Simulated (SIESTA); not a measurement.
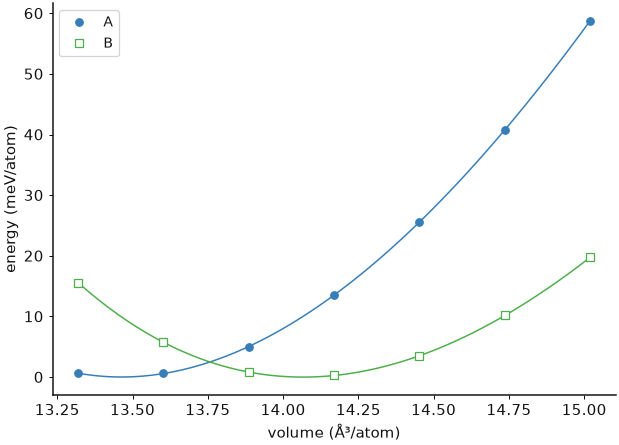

The figure compares two calculations of the energy against volume, each curve from its own zero. The first is for HgF₂, space group Fm-3m (No. 225).

The cell holds 3 atoms.

Computed with SIESTA 5.4.2: DFT in numerical atomic orbitals with pseudopotentials, no spin polarisation; energies at scaled volumes of the given cell, shape and fractions fixed, counted from the fit's minimum, third-order Birch-Murnaghan fit. Level: PBEsol.

- k mesh: 8×8×8
- occupations: Fermi–Dirac
- smearing width: 0.05 eV
- potentials: PseudoDojo 0.4 standard, converted to PSML, two zetas on semicore shells
- program settings: basis DZP, mesh cutoff 800 Ry

In the second, the level changes from PBEsol to LDA.

Which of A and B is the second calculation, and what did the change do?

A. The equilibrium volume falls from 14.07 to 13.46 Å³/atom (−4.3 %) and the bulk modulus rises from 112 to 129 GPa (+15 %).

For both, limits of the calculation: mulliken charges of long orbitals; short basis over semicore shells; spin-orbit coupling left out, heavy elements; valence orbitals made in semicore potential.

V0 and the bulk modulus come from third-order Birch–Murnaghan fits.

Wall-clock times with 3 atoms in the input: PBEsol single point (7 runs), 16 to 19 s each; LDA single point (7 runs), 18 to 20 s each; PBEsol equation of state, 2 min; LDA equation of state, 2.2 min. They ran on one thread of Arm Neoverse V2 or Intel Xeon 6975P-C (Granite Rapids). This isn't a like-for-like benchmark. The hosts were shared, so the times are rough.
